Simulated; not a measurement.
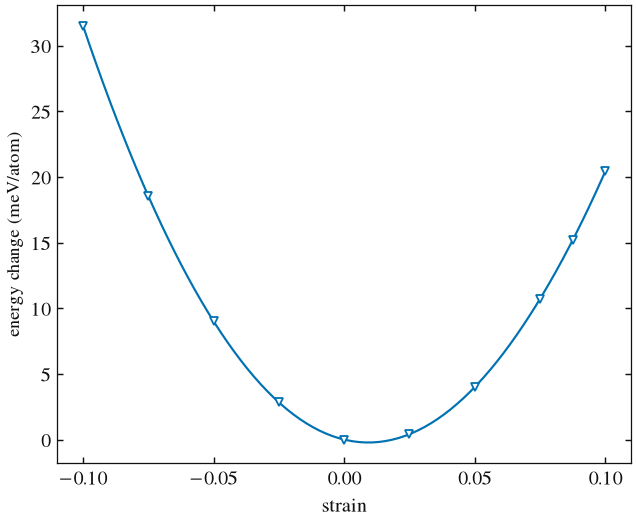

The picture above shows the energy change against strain for H₄C, space group I-43m (No. 217).

Starting cell:
```
CELL_PARAMETERS angstrom
-2.47892 2.47892 2.47892
2.47892 -2.47892 2.47892
2.47892 2.47892 -2.47892
ATOMIC_POSITIONS crystal
H 0.00000 0.00000 0.74631
H 0.74631 0.00000 0.00000
H 0.00000 0.74631 0.00000
H 0.25369 0.25369 0.25369
C 0.00000 0.00000 0.00000
```

Computed with an electronic-structure code: homogeneous strain of a crystal along one Voigt pattern with engineering shear, fractional coordinates fixed, by plane-wave density functional theory with PAW datasets, free energies less that of the undisturbed cell, pressure positive in compression; scalar-relativistic. Level: LDA, no spin polarisation.

wave cutoff 420 eV; k mesh 6×6×6; occupations Gaussian; smearing width 0.05 eV; k shift (0, 0, 0) (mesh steps); start as given; strain pattern (1, 0, 0, 0, 0, 0) (xx yy zz yz xz xy with engineering shear).

From this curve and the settings, what does the calculation give for the tensile stress summed over the strain pattern, pressure and gap on the k mesh at the same points?

The tensile stress summed over the strain pattern rises from −7.7 GPa at strain −0.1000 to 5.9 GPa at 0.1000, and changes sign near 0.009. The pressure falls from 6.104 GPa at strain −0.1000 to −3.491 GPa at 0.1000, and changes sign near 0.014. The gap on the k mesh stays open and runs from 7.076 eV at strain −0.1000 to 6.798 eV at 0.1000, with its largest value, 7.288 eV, at 0.0000.

```csv
strain,tensile stress summed over the strain pattern (GPa),pressure (GPa),gap on the k mesh (eV)
-0.1000,-7.7,6.104,7.076
-0.0750,-5.9,4.590,7.137
-0.0500,-4.1,3.176,7.193
-0.0250,-2.4,1.862,7.243
0.0000,-0.6,0.634,7.288
0.0250,1.1,-0.511,7.163
0.0500,2.7,-1.575,7.039
0.0750,4.3,-2.569,6.918
0.0875,5.1,-3.039,6.858
0.1000,5.9,-3.491,6.798
```

Note: reference crystal is not relaxed.

Time and hardware: 10 of the runs behind this (LDA single point; inputs of 5 atoms) took 0.74 to 1.4 s of wall time each (median 0.82 s), on one thread (processor not recorded). Launch command: `dft run input.yaml --threads 1 --pin off --max-ram 1228MiB --backend cpu --events-out ev --progress --plain --runs-dir out`. The program was a development build.
